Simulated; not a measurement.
ZnSe: geometry relaxation (part 2 of 2)

The same run, continued: ZnSe (4 atoms in the cell); DFT PBE, scalar-relativistic, plane waves, PAW, no spin polarisation; cutoff 420 eV, 8×8×6 k-mesh, Gaussian smearing of 0.02 eV. The structure comes from a database or a generator, so it may or may not be a known phase.

Geometry of the input (Å; fractional positions):
```
4.1077  0.0000  0.0000
0.0000  4.1077  0.0000
0.0000  0.0000  6.0704
Zn 0.0000  0.0000  0.0000
Zn 0.5000  0.5000  0.0000
Se 0.0000  0.5000  0.2463
Se 0.5000  0.0000  0.7537
```

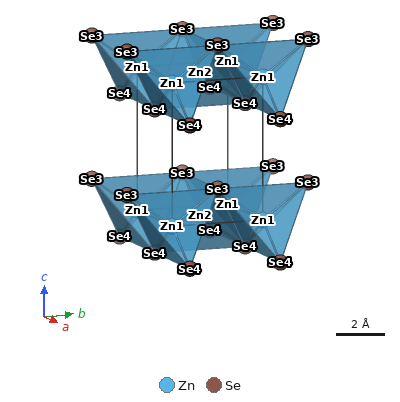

Fig. 1: The geometry at step 3 of the log (polyhedral view of the cell of the calculation, seen slightly off an axis; polyhedra are completed across the faces of the cell; atoms are numbered from 1 in the order of the input).

What the program printed, continued
```
Crystal: 4 atoms, lattice volume = 108.453 Å³
iter 1 solved again at ethr=1.31e-6 eV; its pass at ethr=3.10e-3 eV (dr2=7.33e-4 eV) is discarded
SCF iter   1: F=—  HF=-17578.439771 eV  |F-HF|=—  |Δ(HF+E_count)|=         —  Δρ=7.17e-4  dr2=8.01e-4  ethr=1.31e-6  ⟨swp⟩=3.2  Hψ=10892  notcnv=0
preconditioner: auto → Resta (q_TF=auto, 2.444 Å⁻¹)  ε∞=4.9  [insulator: Δε(μ)=2.036 eV  Ē_g=10.789 eV  σ=0.020 eV  W_gap=1.00  n_scr=28 (ndim 8)  ℏωp=21.4 eV  f_vac=0.264  D(μ)=0.00/eV (n_scr^D=0)  ε∞_Penn≈4.9]
SCF iter   2: F=—  HF=-17578.439597 eV  |F-HF|=—  |Δ(HF+E_count)|=   1.74e-4  Δρ=3.35e-4  dr2=1.26e-4  ethr=1.31e-6  ⟨swp⟩=2.8  Hψ=3144  notcnv=0
SCF iter   3: F=—  HF=-17578.439580 eV  |F-HF|=—  |Δ(HF+E_count)|=   1.72e-5  Δρ=1.67e-4  dr2=2.95e-5  ethr=2.26e-7  ⟨swp⟩=2.1  Hψ=3108  notcnv=0
SCF iter   4: F=—  HF=-17578.439610 eV  |F-HF|=—  |Δ(HF+E_count)|=   3.00e-5  Δρ=6.49e-5  dr2=5.79e-6  ethr=5.27e-8  ⟨swp⟩=2.0  Hψ=2998  notcnv=0
SCF iter   5: F=—  HF=-17578.439613 eV  |F-HF|=—  |Δ(HF+E_count)|=   3.19e-6  Δρ=1.23e-5  dr2=4.74e-7  ethr=1.03e-8  ⟨swp⟩=2.0  Hψ=3120  notcnv=0
SCF iter   6: F=-17578.439613 eV  HF=-17578.439613 eV  |F-HF|=8.51e-8  |Δ(HF+E_count)|=   5.21e-7  Δρ=5.91e-6  dr2=6.18e-8  ethr=1.61e-10  ⟨swp⟩=9.9  Hψ=16719  notcnv=0
SCF 5 converged in 6 iterations: F = -17578.439613 eV  dr2 = 6.18e-8
  Residual-converged pass: ⟨swp⟩=1.0  Hψ=2280  notcnv=0  max |occ|·‖R‖ = 6.9e-9 eV (tolerance 1.0e-8 eV)  dr2=6.18e-8  dr2_onsite=3.33e-8  max |Δocc| = 0.0e0
relax step   5: F+E_penalty+E_count = -17578.43961343 eV  Δ(F+E_penalty+E_count) = +1.335e-4 eV  max|allowed force component| = 2.288e-2 eV/Å  Δτ_max = 0.0078 Å  P = -0.110 GPa  Ω = 108.453 Å³  energy of the carried Pulay correction = -1.880e-3 eV  (6 SCF iters, dr2 threshold 9.00e-8 eV, accepted)
Crystal: 4 atoms, lattice volume = 108.928 Å³
iter 1 solved again at ethr=8.55e-7 eV; its pass at ethr=3.10e-3 eV (dr2=4.79e-4 eV) is discarded
SCF iter   1: F=—  HF=-17578.439715 eV  |F-HF|=—  |Δ(HF+E_count)|=         —  Δρ=7.51e-4  dr2=5.19e-4  ethr=8.55e-7  ⟨swp⟩=3.1  Hψ=10901  notcnv=0
preconditioner: auto → Resta (q_TF=auto, 2.442 Å⁻¹)  ε∞=4.9  [insulator: Δε(μ)=2.047 eV  Ē_g=10.801 eV  σ=0.020 eV  W_gap=1.00  n_scr=28 (ndim 8)  ℏωp=21.3 eV  f_vac=0.267  D(μ)=0.00/eV (n_scr^D=0)  ε∞_Penn≈4.9]
SCF iter   2: F=—  HF=-17578.439596 eV  |F-HF|=—  |Δ(HF+E_count)|=   1.19e-4  Δρ=3.34e-4  dr2=7.47e-5  ethr=8.55e-7  ⟨swp⟩=2.9  Hψ=3575  notcnv=0
SCF iter   3: F=—  HF=-17578.439622 eV  |F-HF|=—  |Δ(HF+E_count)|=   2.67e-5  Δρ=1.51e-4  dr2=1.43e-5  ethr=1.33e-7  ⟨swp⟩=2.0  Hψ=3598  notcnv=0
SCF iter   4: F=—  HF=-17578.439618 eV  |F-HF|=—  |Δ(HF+E_count)|=   4.02e-6  Δρ=4.81e-5  dr2=1.89e-6  ethr=2.56e-8  ⟨swp⟩=2.0  Hψ=2998  notcnv=0
SCF iter   5: F=—  HF=-17578.439620 eV  |F-HF|=—  |Δ(HF+E_count)|=   1.84e-6  Δρ=1.02e-5  dr2=2.21e-7  ethr=3.38e-9  ⟨swp⟩=2.9  Hψ=3682  notcnv=0
SCF iter   6: F=—  HF=-17578.439620 eV  |F-HF|=—  |Δ(HF+E_count)|=   1.32e-7  Δρ=4.01e-6  dr2=5.56e-8  ethr=6.98e-11  ⟨swp⟩=9.8  Hψ=16074  notcnv=0
SCF iter   7: F=-17578.439620 eV  HF=-17578.439620 eV  |F-HF|=5.12e-9  |Δ(HF+E_count)|=   5.53e-8  Δρ=1.67e-6  dr2=6.16e-9  ethr=6.98e-11  ⟨swp⟩=8.7  Hψ=14203  notcnv=0
SCF 6 converged in 7 iterations: F = -17578.439620 eV  dr2 = 6.16e-9
relax step   6: F+E_penalty+E_count = -17578.43962028 eV  Δ(F+E_penalty+E_count) = -6.853e-6 eV  max|allowed force component| = 3.342e-4 eV/Å  Δτ_max = 0.0096 Å  P = -0.000 GPa  Ω = 108.928 Å³  energy of the carried Pulay correction = -2.023e-3 eV  (7 SCF iters, dr2 threshold 3.91e-8 eV, accepted)
Initial wavefunctions: pseudopotential atomic-orbital guess (no wavefunctions were taken with the density)
iter 1 solved again at ethr=6.33e-7 eV; its pass at ethr=3.10e-3 eV (dr2=3.55e-4 eV) is discarded
SCF iter   1: F=—  HF=-17578.417741 eV  |F-HF|=—  |Δ(HF+E_count)|=         —  Δρ=8.73e-4  dr2=2.27e-5  ethr=6.33e-7  ⟨swp⟩=2.9  Hψ=13574  notcnv=0
preconditioner: auto → Resta (q_TF=auto, 2.442 Å⁻¹)  ε∞=4.9  [insulator: Δε(μ)=2.042 eV  Ē_g=10.805 eV  σ=0.020 eV  W_gap=1.00  n_scr=28 (ndim 8)  ℏωp=21.3 eV  f_vac=0.267  D(μ)=0.00/eV (n_scr^D=0)  ε∞_Penn≈4.9]
SCF iter   2: F=—  HF=-17578.433426 eV  |F-HF|=—  |Δ(HF+E_count)|=   1.57e-2  Δρ=4.47e-4  dr2=9.01e-6  ethr=4.05e-8  ⟨swp⟩=3.0  Hψ=3731  notcnv=0
SCF iter   3: F=—  HF=-17578.441551 eV  |F-HF|=—  |Δ(HF+E_count)|=   8.13e-3  Δρ=9.08e-5  dr2=1.48e-6  ethr=1.61e-8  ⟨swp⟩=2.3  Hψ=3455  notcnv=0
SCF iter   4: F=—  HF=-17578.441862 eV  |F-HF|=—  |Δ(HF+E_count)|=   3.11e-4  Δρ=1.86e-5  dr2=2.29e-7  ethr=2.65e-9  ⟨swp⟩=2.0  Hψ=3078  notcnv=0
SCF iter   5: F=—  HF=-17578.441869 eV  |F-HF|=—  |Δ(HF+E_count)|=   7.32e-6  Δρ=8.90e-6  dr2=5.87e-8  ethr=4.09e-10  ⟨swp⟩=2.0  Hψ=3000  notcnv=0
SCF iter   6: F=—  HF=-17578.441872 eV  |F-HF|=—  |Δ(HF+E_count)|=   2.40e-6  Δρ=3.20e-6  dr2=1.80e-8  ethr=1.05e-10  ⟨swp⟩=2.9  Hψ=3525  notcnv=0
SCF iter   7: F=—  HF=-17578.441872 eV  |F-HF|=—  |Δ(HF+E_count)|=   9.70e-8  Δρ=9.62e-7  dr2=2.44e-9  ethr=3.22e-11  ⟨swp⟩=2.1  Hψ=3152  notcnv=0
SCF iter   8: F=—  HF=-17578.441872 eV  |F-HF|=—  |Δ(HF+E_count)|=   9.80e-9  Δρ=2.75e-7  dr2=2.36e-10  ethr=4.36e-12  ⟨swp⟩=2.0  Hψ=2562  notcnv=0
SCF iter   9: F=-17578.441872 eV  HF=-17578.441872 eV  |F-HF|=7.64e-11  |Δ(HF+E_count)|=  1.20e-10  Δρ=1.01e-7  dr2=3.02e-11  ethr=1.00e-12  ⟨swp⟩=5.0  Hψ=10001  notcnv=0
SCF 7 converged in 9 iterations: F = -17578.441872 eV  dr2 = 3.02e-11
relax step   7: F+E_penalty+E_count = -17578.44187167 eV  Δ(F+E_penalty+E_count) = -2.251e-3 eV  max|allowed force component| = 6.687e-4 eV/Å  Δτ_max = 0.0000 Å  P = +0.005 GPa  Ω = 108.928 Å³  stress off target by 1.77e-2 GPa  SCF on the basis re-selected at this cell (its energy is not comparable with the rows above)  (9 SCF iters)
basis re-selected at this cell: Δ(F+E_penalty+E_count) = -2.251e-3 eV, ΔP = +0.005 GPa vs the last step (what re-selecting the basis moved, of the pressure what is left beyond the Pulay correction that the steps carried, after the strain that the cell walked since its last selection, with what the two solves' SCF thresholds leave and, on support functions, any second-order correction that the steps lacked; it is no measure of the basis error at this ecutwfc). This SCF's stress stands 1.77e-2 GPa from its target on what of the cell is left free (relax.cell.stress_tol is 5.00e-2 GPa) and its largest allowed force component is 6.69e-4 eV/Å (relax.f_tol is 1.00e-2 eV/Å): within both
SCF converged after 9 iterations
Free energy (F): -17578.441872 eV
Harris-Foulkes:  -17578.441872 eV  (|F-HF|=7.64e-11)
Internal energy: -17578.441872 eV  (E = F + TS)
E sigma→0 (E₀):  -17578.441872 eV
Fermi energy:    5.532573 eV
--- Per-component energies (eV) ---
  E_band       = -879.711709
  E_kinetic    = 497.571562
  E_local      = -10667.731247  (includes V_loc(G=0)·N_el)
  E_nonlocal   = 38.495457
  E_hartree    = 4954.881317
  E_xc         = -481.649855
  E_vxc        = -298.686700  (∫ρ·V_xc dr)
  E_paw        = -7480.187866  (= ΣΔE_a)
  E_vpaw       = -359.121815  (= ΣTr[D̂ρ^β])
  E_aug_tail   = -0.001917  (compensation charges beyond the density's cutoff)
  E_ewald      = -4439.819322
  E_smearing   = -0.000000  (= −TS)
  E_closure    = -0.000000  (closes the sum)
  Σ components = -17578.441872   (vs F -17578.441872, Δ=0.00e0)
--- Forces (eV/Å), atoms counted from 1 ---
  atom   1  Zn     0.00000000     0.00000000     0.00000000
  atom   2  Zn     0.00000000     0.00000000     0.00000000
  atom   3  Se     0.00000000     0.00000000    -0.00066866
  atom   4  Se     0.00000000     0.00000000     0.00066866
  max |Σ_I F_I| component: 4.34e-19 eV/Å
--- Stress (GPa, compression-positive) ---
       -0.001864       0.000000       0.000000
        0.000000      -0.001864       0.000000
        0.000000       0.000000       0.017687
  P = ⅓ Tr σ = 0.0047 GPa (0.047 kbar)
--- Band table (eV; the first three rows and the last of 60) ---
  k-point 0: bands = ["-42.0849", "-42.0848", "-42.0833", "-42.0833", "-42.0832", "-42.0832", "-42.0814", "-42.0814", "-42.0802", "-42.0802", "-8.2990", "-7.4417", "-2.1374", "-2.1173", "-2.0554", "-2.0554", "-2.0037", "-1.6608", "-1.6608", "-1.5383", "-1.4751", "-1.2610", "0.5632", "2.4722", "2.4722", "4.4190", "4.5112", "4.5112", "6.5539", "6.6245", "7.6862", "10.2569", "10.5695", "10.5695"]
  k-point 1: bands = ["-42.0849", "-42.0848", "-42.0833", "-42.0833", "-42.0832", "-42.0832", "-42.0814", "-42.0814", "-42.0802", "-42.0802", "-8.2855", "-7.4606", "-2.1374", "-2.1118", "-2.0560", "-2.0560", "-2.0128", "-1.6607", "-1.6607", "-1.5382", "-1.4751", "-1.2610", "0.6256", "2.4883", "2.4883", "4.1663", "4.4766", "4.4766", "6.5657", "6.9651", "7.7440", "10.1768", "10.6578", "10.6578"]
  k-point 2: bands = ["-42.0849", "-42.0848", "-42.0833", "-42.0833", "-42.0832", "-42.0832", "-42.0814", "-42.0814", "-42.0802", "-42.0802", "-8.2566", "-7.5002", "-2.1374", "-2.0970", "-2.0571", "-2.0571", "-2.0346", "-1.6605", "-1.6605", "-1.5379", "-1.4751", "-1.2610", "0.7613", "2.5218", "2.5218", "3.7549", "4.4071", "4.4071", "6.5902", "7.5881", "7.8723", "10.0266", "10.8489", "10.8489"]
  k-point 59: bands = ["-42.0846", "-42.0846", "-42.0834", "-42.0834", "-42.0832", "-42.0832", "-42.0815", "-42.0815", "-42.0801", "-42.0801", "-7.3721", "-7.3721", "-2.1976", "-2.1976", "-1.7738", "-1.7738", "-1.6560", "-1.6560", "-1.6415", "-1.6415", "-1.5558", "-1.5558", "0.4635", "0.4635", "2.2426", "2.2426", "2.2646", "2.2646", "9.0028", "9.0028", "9.2346", "9.2346", "12.6303", "12.6303"]
--- Relaxed structure (6 steps of the walk, 6 accepted, 1 SCFs on fresh bases) ---
  F+E_penalty+E_count = -17578.44187167 eV   max|allowed force component| = 6.687e-4 eV/Å   (the final SCF, on the basis selected at the relaxed cell)
  cell:  # Å, volume = 108.9275 Å³
    - [4.101291799064048, 4.227097011571844e-35, 0.0]
    - [4.227097011571844e-35, 4.101291799064048, 0.0]
    - [0.0, 0.0, 6.475842012657123]
  atoms:
    - { symbol: Zn, position: [8.619749220135895e-36, 1.1033579478569601e-36, 3.1726834374486107e-34] }
    - { symbol: Zn, position: [0.5, 0.5, 6.345366874897222e-35] }
    - { symbol: Se, position: [-6.694551465113636e-36, 0.5, 0.23014334345315077] }
    - { symbol: Se, position: [0.5, 3.4787343306561685e-37, 0.7698566565468493] }
```

Trajectory as extended XYZ (Å, eV, eV/Å), 7 frames, from step=1 to step=7
```
4
Lattice="4.1077 0.0000 0.0000 0.0000 4.1077 0.0000 0.0000 0.0000 6.0704" Properties=species:S:1:pos:R:3:forces:R:3 step=1 energy=-17578.43620 pressure_GPa=-0.18
Zn    0.0000    0.0000    0.0000    0.0000   0.0000   0.0000
Zn    2.0539    2.0539    0.0000    0.0000   0.0000   0.0000
Se    0.0000    2.0539    1.4950    0.0000   0.0000  -0.0874
Se    2.0539    0.0000    4.5753    0.0000   0.0000   0.0874
4
Lattice="4.1124 0.0000 0.0000 0.0000 4.1124 0.0000 0.0000 0.0000 6.1138" Properties=species:S:1:pos:R:3:forces:R:3 step=2 energy=-17578.43769 pressure_GPa=0.08
Zn    0.0000    0.0000    0.0000    0.0000   0.0000   0.0000
Zn    2.0562    2.0562    0.0000    0.0000   0.0000   0.0000
Se    0.0000    2.0562    1.4818    0.0000   0.0000   0.0170
Se    2.0562    0.0000    4.6320    0.0000   0.0000  -0.0170
4
Lattice="4.1103 0.0000 0.0000 0.0000 4.1103 0.0000 0.0000 0.0000 6.1663" Properties=species:S:1:pos:R:3:forces:R:3 step=3 energy=-17578.43840 pressure_GPa=0.12
Zn    0.0000    0.0000    0.0000    0.0000   0.0000   0.0000
Zn    2.0552    2.0552    0.0000    0.0000   0.0000   0.0000
Se    0.0000    2.0552    1.4816    0.0000   0.0000   0.0299
Se    2.0552    0.0000    4.6846    0.0000   0.0000  -0.0299
4
Lattice="4.1008 0.0000 0.0000 0.0000 4.1008 0.0000 0.0000 0.0000 6.3805" Properties=species:S:1:pos:R:3:forces:R:3 step=4 energy=-17578.43975 pressure_GPa=0.14
Zn    0.0000    0.0000    0.0000    0.0000   0.0000   0.0000
Zn    2.0504    2.0504    0.0000    0.0000   0.0000   0.0000
Se    0.0000    2.0504    1.4867    0.0000   0.0000   0.0324
Se    2.0504    0.0000    4.8938    0.0000   0.0000  -0.0324
4
Lattice="4.1056 0.0000 0.0000 0.0000 4.1056 0.0000 0.0000 0.0000 6.4342" Properties=species:S:1:pos:R:3:forces:R:3 step=5 energy=-17578.43961 pressure_GPa=-0.11
Zn    0.0000    0.0000    0.0000    0.0000   0.0000   0.0000
Zn    2.0528    2.0528    0.0000    0.0000   0.0000   0.0000
Se    0.0000    2.0528    1.4909    0.0000   0.0000  -0.0229
Se    2.0528    0.0000    4.9433    0.0000   0.0000   0.0229
4
Lattice="4.1013 0.0000 0.0000 0.0000 4.1013 0.0000 0.0000 0.0000 6.4758" Properties=species:S:1:pos:R:3:forces:R:3 step=6 energy=-17578.43962 pressure_GPa=-0.00
Zn    0.0000    0.0000    0.0000    0.0000   0.0000   0.0000
Zn    2.0506    2.0506    0.0000    0.0000   0.0000   0.0000
Se    0.0000    2.0506    1.4904    0.0000   0.0000   0.0003
Se    2.0506    0.0000    4.9855    0.0000   0.0000  -0.0003
4
Lattice="4.1013 0.0000 0.0000 0.0000 4.1013 0.0000 0.0000 0.0000 6.4758" Properties=species:S:1:pos:R:3:forces:R:3 step=7 energy=-17578.44187 pressure_GPa=0.00
Zn    0.0000    0.0000    0.0000    0.0000   0.0000   0.0000
Zn    2.0506    2.0506    0.0000    0.0000   0.0000   0.0000
Se    0.0000    2.0506    1.4904    0.0000   0.0000  -0.0007
Se    2.0506    0.0000    4.9855    0.0000   0.0000   0.0007
```

Key numbers

```tsv
quantity	value
outcome	converged
space group (tolerance 0.01 Å)	P4/nmm (129)
electrons treated	56
free energy	−17578.4419 eV
Fermi energy	5.533 eV
gap on the k-point mesh	2.04 eV
pressure	0.00 GPa
final volume	108.93 Å³
largest force (length of the vector) at the end	0.001 eV/Å
final cell	a = 4.101 Å, b = 4.101 Å, c = 6.476 Å, α = 90.00°, β = 90.00°, γ = 90.00°
hardware	1 thread of Arm Neoverse V1, 24 GiB of memory available, shared host
wall time	1.9 min
peak memory	0.47 GiB
```
